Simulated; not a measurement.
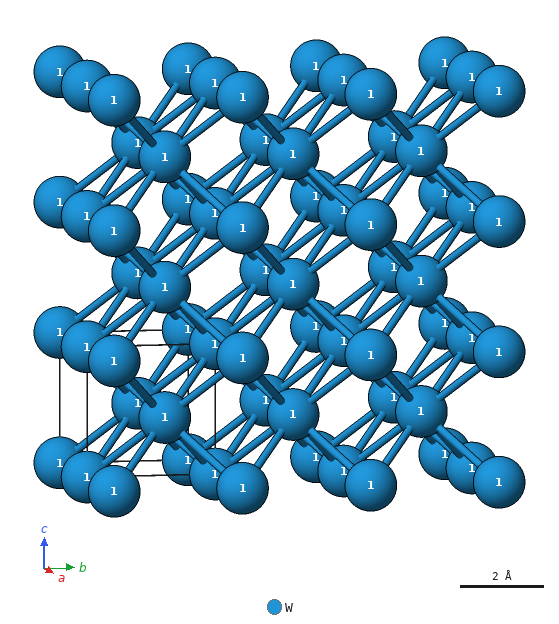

Reference structure: a symmetric starting cell of W. A ball-and-stick model of the conventional cell (2 times the calculation's cell), repeated 2 × 3 × 3 with one cell outlined, seen slightly off an axis. Lengths and directions refer to the drawn axes.

Computed with an electronic-structure code, DFT PBE, scalar-relativistic, plane waves, PAW. Settings: plane-wave cutoff 420 eV; k-point mesh 18 × 18 × 18; occupations gaussian; smearing width 0.1 eV; no spin polarisation.

The variant: The cell is strained by −5.0 % along [1 1 −1] and +1.0 % across it (volume −3.2 %), the atoms keeping their fractional coordinates. No relaxation follows. The starting cell wasn't computed here and needn't be at equilibrium, so the pressure needn't be due to the change alone.

### Predict the response.

The pressure is 8.1 GPa (not all of it need come from the change, since the unchanged cell can be under pressure at this level too). The principal stresses (compression positive) are 22.4 GPa along [1 1 −1] and 1.0 GPa across it. All forces vanish by symmetry. Among the bonded contacts that change: W–W 2.767 → 2.627 to 2.775 Å. The space group (tolerance 0.01 Å) goes from Im-3m (No. 229) to R-3m (No. 166).

Drawn alike, the variant:

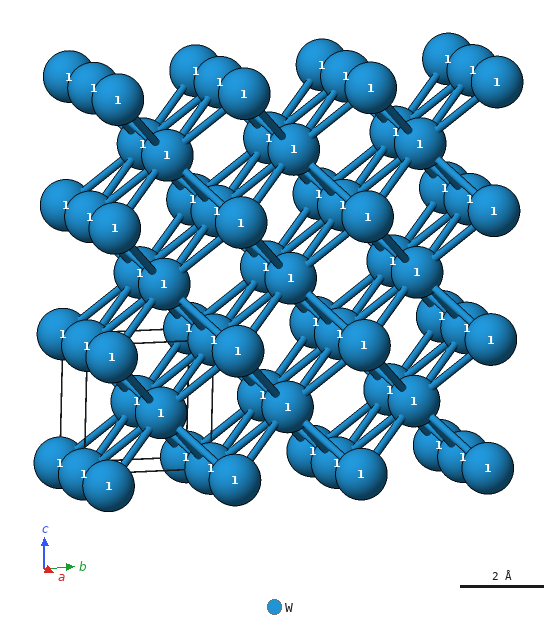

Run time: the PBE single point behind this needed 8.2 s on one thread (processor not recorded). The program was a development build.
